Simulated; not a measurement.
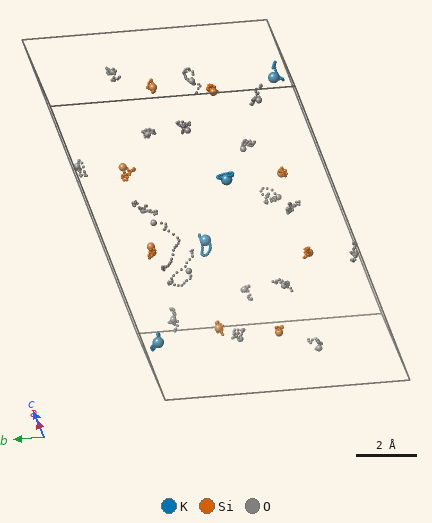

Molecular dynamics of a 30-atom cell of K2Si4O9 (set up in P-1), 240 fs long. Dots mark each atom's position at evenly spaced times, in the colour of its element; spheres stand at the starting positions. Seen from a free direction in the simulation cell.

All numbers below come from DFT PBEsol, scalar-relativistic, plane waves, PAW. Set-up: plane-wave cutoff 420 eV; k-point mesh 2 × 1 × 1; Fermi-Dirac smearing 0.05 eV; low-accuracy preset; Langevin thermostat (NVT); set temperature 1500 K; time step 1 fs; friction 0.005 per fs.

Question: How do the atoms move?

Answer: Root-mean-square distances from the starting positions over the second half, with the common drift of all atoms taken out: O 0.59 Å, K 0.44 Å, Si 0.27 Å. Against the typical shortest distance between atoms in the first frame, about 1.6 Å these are large excursions, but over 240 fs one can't yet tell strong vibration from the start of diffusion. 2 of the 30 free atoms end more than three quarters of that spacing from the start. The mean temperature in the second half is 1362 K (standard deviation 81 K). The potential energy still changes at the end, so equilibrium isn't shown. The potential energy in the second half lies on average 150 meV per atom above the first frame.

Limits of the set-up: the program's low-accuracy preset was used.

The run took 12 min on 1 thread of AMD EPYC 9R14 (Zen 4), on a shared host, peak memory 0.83 GiB.
